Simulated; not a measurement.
Single-point calculation of TiSi₆₃ (part 2 of 2)

The same run, continued: TiSi₆₃ (defect cell, 64 atoms in the cell); DFT PBE, scalar-relativistic, plane waves, PAW, spin-polarised; cutoff 420 eV, 1×1×1 k-mesh, Gaussian smearing of 0.05 eV, collinear spins. The structure derives from a Materials Project entry.

**Output, continued**
```
SCF iter   1: F=—  HF=-42546.243731 eV  |F-HF|=—  |Δ(HF+E_count)|=         —  Δρ=5.82e-7 (↑5.82e-7 ↓5.80e-7)  dr2=3.07e-8  dr2_m=2.95e-13  M=0.000 μB ∫|m|=0.000 μB  β_m=0.30  ethr=6.14e-7  ⟨swp⟩=3.0  Hψ=2344  notcnv=0
eigensolver tolerance schedule: the retry pair's looser diagonalisation over-reported the residual by 52723.34 of it (diagonalisation noise at an unbounded share of the residual, at the tolerance the schedule requests for it); recorded, not acted on — ethr = c·dr2/N_el stays at c = 1.0e-1
preconditioner: auto → Resta (q_TF=auto, 2.076 Å⁻¹)  ε∞=7.3  [insulator: Δε(μ)=0.962 eV  Ē_g=6.417 eV  σ=0.050 eV  W_gap=1.00  n_scr=204 (ndim 8)  ℏωp=16.1 eV  f_vac=0.000  D(μ)=0.00/eV (n_scr^D=0)  ε∞_Penn≈7.3]
spin=Collinear: Resta preconditioning applied to the charge; magnetization (m = ρ↑ − ρ↓) channel mixes plain (no charge-response kernel on spin).
SCF iter   2: F=—  HF=-42546.244131 eV  |F-HF|=—  |Δ(HF+E_count)|=   4.00e-4  Δρ=1.90e-7 (↑1.88e-7 ↓1.90e-7)  dr2=3.38e-9  dr2_m=6.78e-14  M=0.000 μB ∫|m|=0.000 μB  β_m=0.28  ethr=1.16e-11  ⟨swp⟩=11.0  Hψ=1844  notcnv=0
SCF iter   3: F=-42546.244131 eV  HF=-42546.244131 eV  |F-HF|=3.49e-10  |Δ(HF+E_count)|=  2.18e-10  Δρ=1.24e-7 (↑1.24e-7 ↓1.23e-7)  dr2=1.49e-9  dr2_m=5.06e-14  M=0.000 μB ∫|m|=0.000 μB  ethr=1.28e-12  ⟨swp⟩=1.0  Hψ=648  notcnv=0
SCF 1 converged in 3 iterations: F = -42546.244131 eV  dr2 = 1.49e-9
  greatest PAW one-centre occupation: 0.999 electrons in one spin orbital (limit 2), on the Ti atom at site 0 (counted from 0), in its partial waves of l = 0
NSCF: frozen V_eff on 1 k-points
SCF converged after 3 iterations
Magnetization: 0.0000 μB (132.0000 up, 132.0000 down)
Absolute magnetization: 0.0000 μB (∫|ρ↑−ρ↓|, with the PAW one-centre terms)
Spin contamination: 0.0000 ħ² per cell (⟨S²⟩ above its minimum at these occupations)
Per-site moments (μB) at R_I (Å): [(2.330349442338727e-7, 1.022796210814166), (-5.31321418391075e-9, 0.9608263197248472), (-7.845187316970812e-10, 0.9548553022262578), (-4.136932246585801e-9, 0.9604366491015853), (-9.981565114548641e-9, 0.9670990398550822), (-5.17114592247241e-9, 0.9581382507272873), (-1.134714595093715e-9, 0.9592071129381956), (-2.5720242302283974e-9, 0.958403920759902), (4.67152396264328e-11, 0.9528591589796783), (-2.1163501930099877e-9, 0.9601406064084588), (-2.9378273189889355e-9, 0.9568690978955247), (-1.0169074095796292e-8, 0.9554649869259226), (4.2551291274355455e-10, 0.9602668223765443), (-2.7432996183938473e-10, 0.9588390818167553), (-2.2748252416989024e-9, 0.9624406368696744), (-2.426685521029968e-9, 0.9616493299454802), (-7.057468481635718e-9, 0.9548553022262578), (1.0738139696033823e-10, 0.9581382507272873), (-1.9122086910036543e-9, 0.9592071129381956), (-9.654703305429618e-10, 0.958403920759902), (-1.41042121798171e-8, 0.9528591589796783), (4.0514870432159145e-10, 0.9601406064084588), (-3.2360555981594937e-9, 0.9568690978955247), (-5.474972329755454e-10, 0.9554649869259226), (-2.868237753641684e-9, 0.9602668223765443), (1.6541989303205694e-10, 0.9588390818167553), (-2.773315077294743e-9, 0.9624406368696744), (-1.4965412275819502e-8, 0.9709792655542684), (-2.7534595844406462e-9, 0.9608263197248472), (-4.7181978570514085e-9, 0.9616493299454802), (-7.392706429307528e-9, 0.9604366491015853), (1.7969459248041468e-9, 0.9670990398550822), (-1.5512842309326722e-8, 0.951205955677847), (-2.2911548450259456e-9, 0.9621459169225385), (3.3523935197913356e-9, 0.9639662768833415), (-1.5060697469561086e-9, 0.957280261766199), (-3.970438936306575e-9, 0.9659037039400938), (3.496637311639855e-10, 0.9616460842745671), (4.594640721484635e-9, 0.963867952479773), (-1.3649592738109279e-9, 0.9623568261555865), (3.1201846837620464e-9, 0.9640949871237396), (-2.1207684439792723e-9, 0.9635489755931519), (1.864367554531382e-9, 0.961590408404904), (-6.432954072862616e-9, 0.962608006462616), (-2.5013140190331206e-9, 0.9636916352365948), (-5.041805589644747e-9, 0.9616692555067707), (-3.254496843944585e-9, 0.9618417068959819), (-2.1493692603478603e-10, 0.9542081828127721), (6.9112898571530985e-9, 0.964037086539983), (2.1458960098955296e-9, 0.9623568261555865), (-1.2356067261238345e-9, 0.9640949871237396), (2.7171788480804632e-9, 0.9536268409954367), (-7.787279948205443e-9, 0.9678254416443732), (-4.582638210260478e-9, 0.9636916352365948), (-1.1797862490338262e-8, 0.9542081828127721), (-3.2934029346415104e-9, 0.9616692555067707), (-2.897439908567199e-9, 0.9616460842745671), (-1.662954068936429e-9, 0.9618417068959819), (-3.3584841088328842e-9, 0.9626574524308728), (-3.29110199270794e-9, 0.9621459169225385), (-5.188348826625166e-9, 0.9639662768833415), (1.004539944360136e-9, 0.962608006462616), (-4.064882211349203e-9, 0.961590408404904), (-7.609067489705798e-10, 0.951205955677847)]
Free energy (F): -42546.244131 eV
Harris-Foulkes:  -42546.244131 eV  (|F-HF|=3.49e-10)
Internal energy: -42546.244131 eV  (E = F + TS)
E sigma→0 (E₀):  -42546.244131 eV
Fermi energy:    5.885132 eV
--- Per-component energies (eV) ---
  E_band       = -74.558888
  E_kinetic    = 2813.419468
  E_local      = -3823.154481  (includes V_loc(G=0)·N_el)
  E_nonlocal   = 1648.180773
  E_hartree    = 1337.285747
  E_xc         = -3569.947781
  E_vxc        = -3060.149281  (∫ρ·V_xc dr)
  E_paw        = -33353.387597  (= ΣΔE_a)
  E_vpaw       = -327.428109  (= ΣTr[D̂ρ^β])
  E_aug_tail   = 0.000518  (compensation charges beyond the density's cutoff)
  E_ewald      = -7598.640779
  E_smearing   = -0.000000  (= −TS)
  E_closure    = -0.000000  (closes the sum)
  Σ components = -42546.244131   (vs F -42546.244131, Δ=0.00e0)
--- Forces (eV/Å), atoms counted from 1 ---
  atom   1  Ti    -0.01449895    -0.02537476     0.01045670
  atom   2  Si    -0.00891697    -0.00783952     0.00225154
  atom   3  Si    -0.00180354     0.00184049     0.00837850
  atom   4  Si    -0.00512800    -0.00639436     0.00324506
  atom   5  Si    -0.00428236    -0.00523556    -0.00140580
  atom   6  Si    -0.00026826    -0.00227322     0.00343872
  atom   7  Si    -0.00406044     0.00060623     0.00468309
  atom   8  Si     0.00139542     0.00403176     0.00933302
  atom   9  Si    -0.00992722    -0.01147233     0.01044441
  atom  10  Si     0.00464866     0.00080951     0.01015821
  atom  11  Si    -0.00200699    -0.00252052     0.00997501
  atom  12  Si     0.00305285     0.00537081     0.01952427
  atom  13  Si    -0.00048521    -0.00152940     0.00066510
  atom  14  Si    -0.00238724     0.00222341     0.01265227
  atom  15  Si     0.00296705    -0.00712279     0.01140269
  atom  16  Si    -0.00230265     0.00576575     0.00494865
  atom  17  Si    -0.00095218     0.00116630    -0.00464436
  atom  18  Si     0.00374333    -0.00294659    -0.00133702
  atom  19  Si    -0.00056630     0.00401776    -0.00221046
  atom  20  Si     0.00192888     0.00133457    -0.00686858
  atom  21  Si     0.00514676     0.01602743    -0.03820135
  atom  22  Si     0.00124861     0.00363623    -0.01490721
  atom  23  Si     0.00384746    -0.00166159    -0.01079587
  atom  24  Si     0.00047146    -0.00013841    -0.00786186
  atom  25  Si     0.00606518     0.00625065    -0.00109625
  atom  26  Si    -0.00186854     0.00112794    -0.00927259
  atom  27  Si    -0.00215769    -0.00142562    -0.00166186
  atom  28  Si    -0.00360757    -0.00492354     0.01867709
  atom  29  Si    -0.00252148    -0.00111943    -0.00433913
  atom  30  Si     0.00352101     0.00089323    -0.01285967
  atom  31  Si     0.00641014     0.00645078    -0.00571144
  atom  32  Si    -0.00802765    -0.00873808    -0.00619755
  atom  33  Si     0.02441325    -0.00179952     0.01002656
  atom  34  Si     0.00999432     0.00403197     0.00627410
  atom  35  Si    -0.00208514    -0.00523614     0.00427705
  atom  36  Si     0.00284510    -0.01266444     0.01010768
  atom  37  Si     0.01254685     0.00635665    -0.00290202
  atom  38  Si     0.00475519     0.00389861     0.00048577
  atom  39  Si     0.00399602     0.00454717     0.00402168
  atom  40  Si     0.00009581    -0.00252856    -0.00094869
  atom  41  Si    -0.00260108    -0.00290095    -0.00385069
  atom  42  Si    -0.00464602    -0.00643461     0.00044189
  atom  43  Si    -0.00402622    -0.00518120    -0.00407696
  atom  44  Si    -0.00815016    -0.00547177     0.00725807
  atom  45  Si     0.00358001     0.00125185    -0.00166607
  atom  46  Si    -0.00413809    -0.00116341    -0.00277535
  atom  47  Si    -0.00167161     0.00563807     0.00379413
  atom  48  Si     0.00452058    -0.01220551    -0.00976778
  atom  49  Si     0.00562701     0.01040807     0.00673237
  atom  50  Si    -0.00407870    -0.00229866    -0.00267981
  atom  51  Si     0.00241201     0.00397924     0.00013256
  atom  52  Si    -0.00928833    -0.00403235    -0.00128394
  atom  53  Si     0.00174513     0.01238256    -0.00555412
  atom  54  Si    -0.00567812    -0.00369795    -0.00257315
  atom  55  Si    -0.00586194     0.04196916     0.00113913
  atom  56  Si     0.00047682     0.00162808    -0.00229017
  atom  57  Si    -0.00285220     0.00288968    -0.00207387
  atom  58  Si     0.01112553    -0.00088295    -0.00053165
  atom  59  Si    -0.00151886    -0.00452559    -0.00527233
  atom  60  Si    -0.00679509    -0.00691011     0.00402014
  atom  61  Si     0.00866598     0.00514512    -0.00687536
  atom  62  Si     0.00562786     0.00267300    -0.00442940
  atom  63  Si     0.00220017    -0.00019679     0.00199506
  atom  64  Si    -0.00991458     0.00049582    -0.01202243
  max |Σ_I F_I| component: 4.26e-6 eV/Å
--- Band table (eV) ---
  k-point 0 ↑: bands = ["-51.1042", "-27.4692", "-27.3724", "-27.3469", "-6.1408", "-5.4931", "-5.4478", "-5.1324", "-4.9158", "-4.8954", "-4.8863", "-4.8131", "-4.7992", "-4.7007", "-4.2703", "-4.2598", "-4.2246", "-4.2212", "-4.1914", "-4.1721", "-4.1198", "-4.1132", "-3.7275", "-3.2586", "-3.2493", "-3.2423", "-3.2210", "-3.2155", "-2.8783", "-2.3988", "-2.3607", "-2.3527", "-2.2253", "-2.0078", "-1.9748", "-1.9504", "-1.9356", "-1.9284", "-1.9160", "-1.7175", "-1.7062", "-1.6421", "-1.6061", "-1.1883", "-0.8581", "-0.8245", "-0.8180", "-0.6791", "-0.5648", "-0.4021", "-0.3258", "-0.2342", "-0.1852", "0.1403", "0.3492", "0.4829", "0.6235", "0.7502", "0.8262", "1.0251", "1.0987", "1.1074", "1.1273", "1.1881", "1.2481", "1.4327", "1.5334", "1.5428", "1.6229", "1.6625", "1.6959", "1.8042", "1.9005", "1.9499", "1.9837", "1.9892", "2.0539", "2.1517", "2.1682", "2.3190", "2.3965", "2.4291", "2.4800", "2.5146", "2.5800", "2.7440", "2.9893", "3.0027", "3.0089", "3.0328", "3.0899", "3.1026", "3.1610", "3.2127", "3.2819", "3.3594", "3.3808", "3.3992", "3.4818", "3.5124", "3.5454", "3.5772", "3.5890", "3.6264", "3.6840", "3.7085", "3.7594", "3.7907", "3.8424", "3.8945", "4.0038", "4.1069", "4.2487", "4.2553", "4.2814", "4.3115", "4.3238", "4.3716", "4.4025", "4.4158", "4.4951", "4.5608", "4.6670", "4.7745", "4.7995", "4.9876", "5.1040", "5.1222", "5.1890", "5.3021", "5.3239", "5.4042", "6.3661", "6.4162", "6.6159", "6.6804", "6.7234", "6.7801", "6.8429", "6.9580", "7.0230", "7.0820", "7.1757", "7.2139", "7.2411", "7.3135", "7.4023", "7.4219", "7.4787", "7.5092", "7.5425", "7.6158", "7.7495", "7.7967", "7.8853"]
  k-point 0 ↓: bands = ["-51.1042", "-27.4692", "-27.3724", "-27.3469", "-6.1408", "-5.4931", "-5.4478", "-5.1324", "-4.9158", "-4.8954", "-4.8863", "-4.8131", "-4.7992", "-4.7007", "-4.2703", "-4.2598", "-4.2246", "-4.2212", "-4.1914", "-4.1721", "-4.1198", "-4.1132", "-3.7275", "-3.2586", "-3.2493", "-3.2423", "-3.2210", "-3.2155", "-2.8783", "-2.3988", "-2.3607", "-2.3527", "-2.2253", "-2.0078", "-1.9748", "-1.9504", "-1.9356", "-1.9284", "-1.9160", "-1.7175", "-1.7062", "-1.6421", "-1.6061", "-1.1883", "-0.8581", "-0.8245", "-0.8180", "-0.6791", "-0.5648", "-0.4021", "-0.3258", "-0.2342", "-0.1852", "0.1403", "0.3492", "0.4829", "0.6235", "0.7502", "0.8262", "1.0251", "1.0987", "1.1074", "1.1273", "1.1881", "1.2481", "1.4327", "1.5334", "1.5428", "1.6229", "1.6625", "1.6959", "1.8042", "1.9005", "1.9499", "1.9837", "1.9892", "2.0539", "2.1517", "2.1682", "2.3190", "2.3965", "2.4291", "2.4800", "2.5146", "2.5800", "2.7440", "2.9893", "3.0027", "3.0089", "3.0328", "3.0899", "3.1026", "3.1610", "3.2127", "3.2819", "3.3594", "3.3808", "3.3992", "3.4818", "3.5124", "3.5454", "3.5772", "3.5890", "3.6264", "3.6840", "3.7085", "3.7594", "3.7907", "3.8424", "3.8945", "4.0038", "4.1069", "4.2487", "4.2553", "4.2814", "4.3115", "4.3238", "4.3716", "4.4025", "4.4158", "4.4951", "4.5608", "4.6670", "4.7745", "4.7995", "4.9876", "5.1040", "5.1222", "5.1890", "5.3021", "5.3239", "5.4042", "6.3661", "6.4162", "6.6159", "6.6804", "6.7234", "6.7801", "6.8429", "6.9580", "7.0230", "7.0820", "7.1757", "7.2139", "7.2411", "7.3135", "7.4023", "7.4219", "7.4787", "7.5092", "7.5425", "7.6158", "7.7495", "7.7967", "7.8853"]
--- Löwdin populations: 64 sites ---
  site symbol       q [e]    m [muB]
     0     Ti     11.2087     0.0000
     1     Si      3.9419    -0.0000
     2     Si      3.9566    -0.0000
     3     Si      3.9606    -0.0000
     4     Si      3.9485    -0.0000
     5     Si      3.9621    -0.0000
     6     Si      3.9601    -0.0000
     7     Si      3.9559    -0.0000
     8     Si      3.9508     0.0000
     9     Si      3.9579    -0.0000
    10     Si      3.9548    -0.0000
    11     Si      3.9323    -0.0000
    12     Si      3.9384     0.0000
    13     Si      3.9543     0.0000
    14     Si      3.9533    -0.0000
    15     Si      3.9544    -0.0000
    16     Si      3.9484    -0.0000
    17     Si      3.9511     0.0000
    18     Si      3.9546    -0.0000
    19     Si      3.9580    -0.0000
    20     Si      4.2056    -0.0000
    21     Si      3.9555     0.0000
    22     Si      3.9557    -0.0000
    23     Si      3.9653     0.0000
    24     Si      3.9541    -0.0000
    25     Si      3.9556     0.0000
    26     Si      3.9591    -0.0000
    27     Si      4.1954    -0.0000
    28     Si      3.9595    -0.0000
    29     Si      3.9623    -0.0000
    30     Si      3.9522    -0.0000
    31     Si      3.9707     0.0000
    32     Si      4.1907    -0.0000
    33     Si      3.9435    -0.0000
    34     Si      3.9610     0.0000
    35     Si      3.9536    -0.0000
    36     Si      3.9651    -0.0000
    37     Si      3.9624    -0.0000
    38     Si      3.9551     0.0000
    39     Si      3.9654    -0.0000
    40     Si      3.9619     0.0000
    41     Si      3.9579    -0.0000
    42     Si      3.9437     0.0000
    43     Si      3.9562    -0.0000
    44     Si      3.9592    -0.0000
    45     Si      3.9565    -0.0000
    46     Si      3.9566    -0.0000
    47     Si      3.9381     0.0000
    48     Si      3.9464     0.0000
    49     Si      3.9596     0.0000
    50     Si      3.9582    -0.0000
    51     Si      3.9561     0.0000
    52     Si      3.9661    -0.0000
    53     Si      3.9590    -0.0000
    54     Si      4.1897    -0.0000
    55     Si      3.9655    -0.0000
    56     Si      3.9581    -0.0000
    57     Si      3.9460     0.0000
    58     Si      3.9564    -0.0000
    59     Si      3.9610    -0.0000
    60     Si      3.9572    -0.0000
    61     Si      3.9599     0.0000
    62     Si      3.9545    -0.0000
    63     Si      3.9436     0.0000
  spilling = 0.010005 (of n_electrons = 264.000000)
--- Band densities, each state counted as filled ---
  window                                       electrons  max residual (eV)  cut levels
  e_range: [-1.08, -0.47]            7.000000 + 7.000000             1.3e-6           0
  e_range: [0.47, 1.08]              8.000000 + 8.000000             1.2e-6           0
```

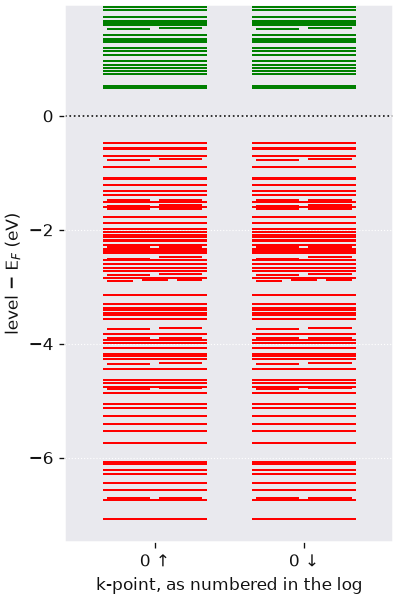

*Kohn–Sham levels near the Fermi level (dotted) at the few k-points that the log prints; levels within 0.02 eV of each other stand side by side.*

Among these points the highest filled and lowest empty levels are 0.96 eV apart, which is the gap on the mesh.

**Key numbers**

```csv
quantity,value
outcome,converged
electrons treated,264
free energy,−42546.2441 eV
Fermi energy,5.885 eV
gap on the k-point mesh,0.96 eV
net moment of the cell,0.00 μB
integrated absolute moment,0.00 μB
largest force (length of the vector),0.042 eV/Å
hardware,"4 threads of Arm Neoverse V2, 24 GiB of memory available, shared host"
wall time,83 s (CPU time 5.4 min)
peak memory,2.5 GiB
```

**Remarks**

The mesh needn't hold the band edges, so the true gap of this method can differ. The k-point mesh may be coarse for a cell of this size, so the results may not be converged.
